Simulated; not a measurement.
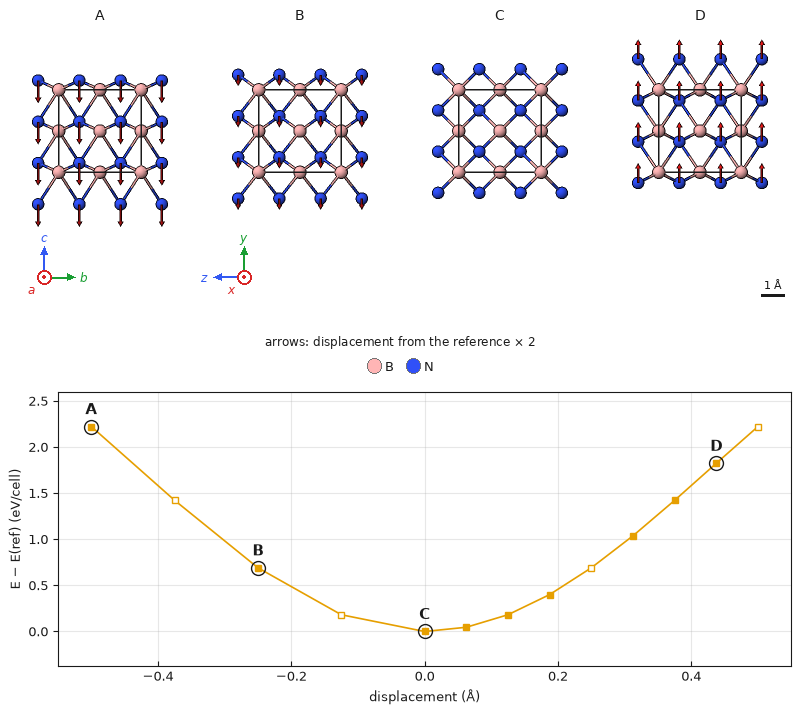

A scan of crystalline BN (F-43m): the whole N sublattice is shifted rigidly, along Cartesian [0 1 0], all else fixed. The lettered frames are marked on the plot. Hollow markers are points alike by symmetry, not computed again. A ball-and-stick model of the conventional cell (4 times the calculation's cell), seen along the a axis. Red arrows: displacements from the reference. Lengths and directions refer to the drawn axes.

All numbers below come from an electronic-structure code, DFT r2SCAN, scalar-relativistic, plane waves, PAW. (plane-wave cutoff 500 eV; k-point mesh 12 × 12 × 12; occupations gaussian; smearing width 0.05 eV; no spin polarisation). Energies (free energies at the smearing named) are counted from the cell as listed in its source, which wasn't relaxed.

**What does the scan show?**

The lowest computed point lies at the displacement 0.00 Å (0.00 eV/cell). A fit over the points gives a curvature at zero of about 23 eV/Å² per cell. The well is symmetric. At the highest point the shortest interatomic distance is 1.34 Å, against 1.57 Å in the reference. The distortion takes the space group from F-43m to Imm2.

Run times: 9 of the runs behind this (r2SCAN single point; inputs of 2 atoms) needed 7.2 to 13 s of wall time each (median 9.2 s), on one thread of AMD EPYC (Zen 3) or Intel Xeon at 2.5 GHz (Skylake/Cascade Lake). The hosts were shared with other jobs. The program was a development build.
